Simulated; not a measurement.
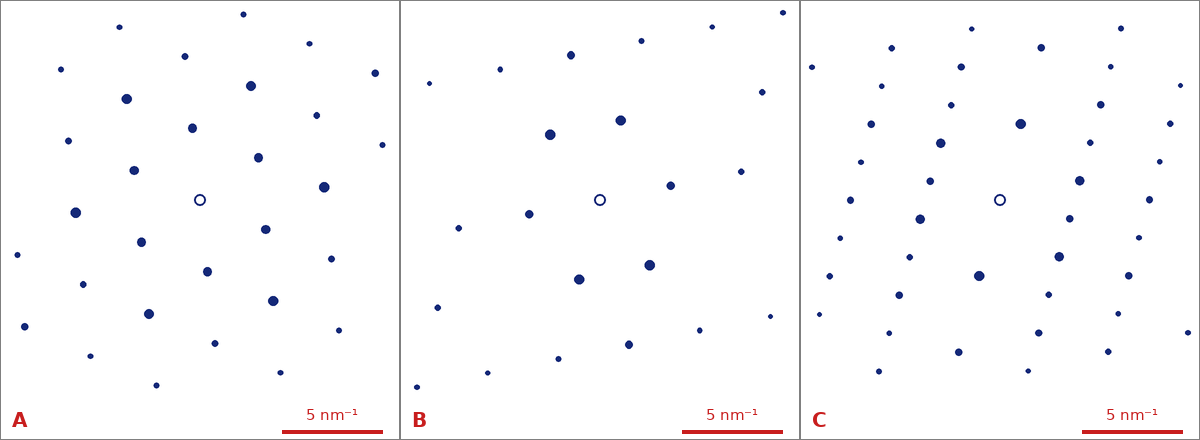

The patterns are kinematic simulations for 120 kV electrons (no multiple scattering; isotropic B = 0.5 Å²).

All three come from Hf, space group P6_3/mmc (No. 194), a = 3.205 Å, c = 5.074 Å (hexagonal axes). Structure: the end point of a relaxation with DFT, PBE, plane waves (420 eV) with PAW, scalar-relativistic.

```
Hf
1.0
     3.20451    0.00000    0.00000
    -1.60225    2.77518    0.00000
     0.00000    0.00000    5.07382
Hf
2
Direct
  0.33333 0.66667 0.25000
  0.66667 0.33333 0.75000
```

Q: Assign the zone axes [001], [100], [101] to A, B and C.

A: A is [001]: hexagonal net of 1 -1 0 at d = 2.78 Å and 1 0 0 at d = 2.78 Å, at 60.0°. B is [101]: centred rectangular net of 0 1 0 at d = 2.78 Å and 1 0 -1 at d = 2.43 Å, at 64.0°. C is [100]: rectangular net of 0 0 1 (itself extinct) at d = 5.07 Å and 0 1 0 at d = 2.78 Å, at 90.0°.

The PBE relaxation behind this (2 atoms in its input) needed 19 s of wall time on one thread (processor not recorded). The program was a development build.
